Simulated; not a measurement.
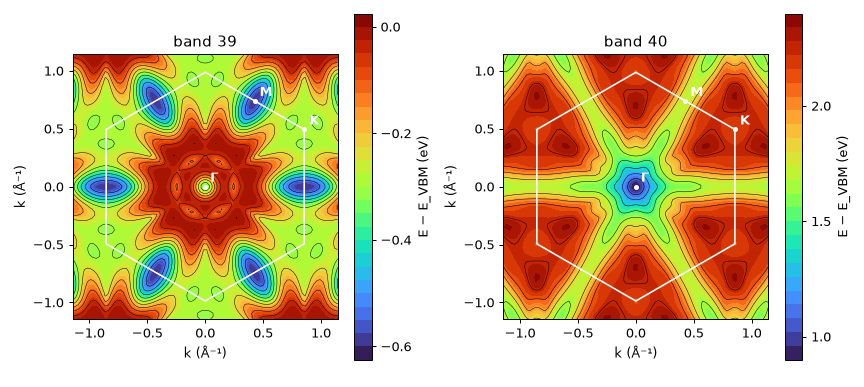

Two bands of a single layer of Bi2TeSe2 (space group of the slab cell P3m1) over the plane of the sheet: the highest mostly filled and the lowest mostly empty one.

Computed with DFT PBE, scalar-relativistic, plane waves, PAW; levels and slopes on a dense k mesh at the converged density. No spin polarisation. Mesh 54×54×1, interpolated with the band slopes. Unrelaxed database geometry. The cell comes from a database of computed structures, not from a measurement.

Give both levels and their distance at the named points.

| point | lower band (eV) | upper band (eV) | distance (eV) |
| --- | --- | --- | --- |
| Γ | −0.34 | 0.89 | 1.23 |
| K | −0.28 | 2.15 | 2.44 |
| M | −0.60 | 1.71 | 2.31 |

Where are the band edges of the whole zone?

The valence band has twelve equivalent maxima away from the named points and lines, principal masses 0.67 and 0.75 mₑ; the conduction band has one minimum at Γ, mass 0.10 mₑ in all directions. The gap is indirect, 0.89 eV at this level of theory (semilocal functionals give gaps that are too small, and can reorder valleys that lie close). Another valley lies within 0.05 eV of an edge.

Spin-orbit coupling, left out here, can change the gap, its kind, the place of the band edges and the masses, since the compound holds Bi, Te and Se.

Time and hardware: the run behind this (5 atoms in its input) took 3.6 min of wall time on 2 threads of Arm Neoverse V2, with a peak memory of 1.9 GiB. The command was `dft run input.yaml --threads 2 --pin off --max-ram 5120MiB --backend cpu --events-out ev --progress --plain --runs-dir out`. The host was shared, and the program was a development build.
